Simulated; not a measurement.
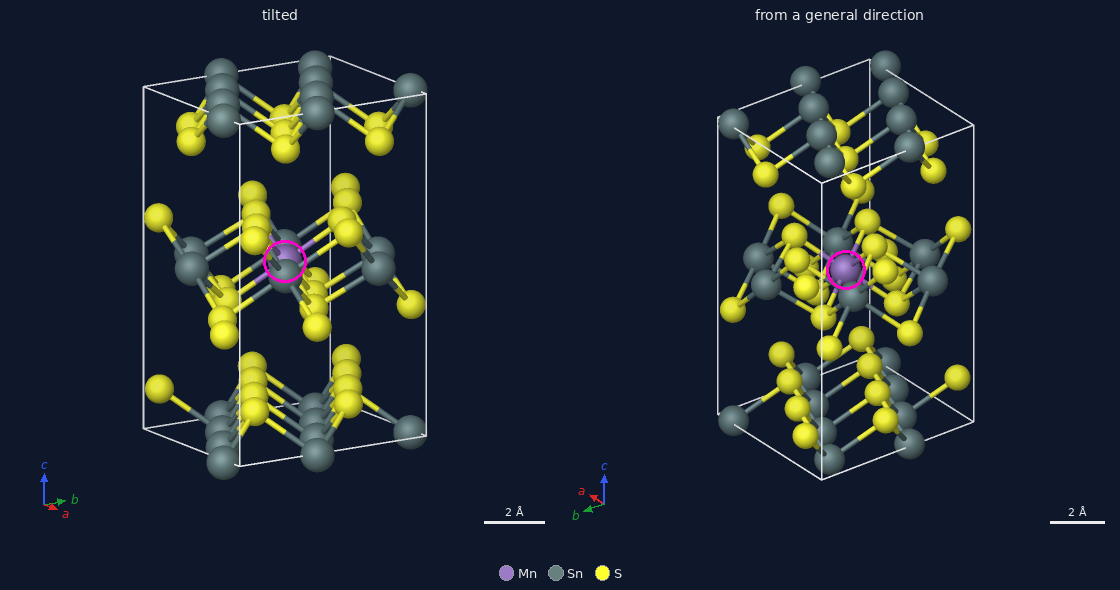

A ball-and-stick rendering, viewed slightly off an axis and from a general direction. The supercell is outlined; an atom on or near a face, edge or corner is repeated at each equivalent position. The host is SnS2, in a cell of 42 sites, and the cell carries a charge of -1. A ring marks the defect's site.

Where does the cell differ from the host, and how?

Answer. Manganese on a tin site (a substitutional impurity). It is bonded to six S in an octahedral arrangement at about 2.4 Å.

Run with DFT PBE+D3(BJ), scalar-relativistic, plane waves, PAW and these settings: E_cut = 420 eV, 2×2×2 k-mesh, Gaussian smearing of 0.01 eV, collinear spins.

Is there a net moment in the defective cell?

Answer. Yes, a net moment of 2.3 μB per cell in this solution.

The atoms were relaxed in the host's cell with DFT PBE+D3(BJ), scalar-relativistic, plane waves, PAW.

The PBE+D3(BJ) relaxation behind this (42 atoms in its input) took 3.2 min of wall time on 4 threads of Arm Neoverse V2, with a peak memory of 4.5 GiB. The machine was shared, so the time is rough. The program was a development build.
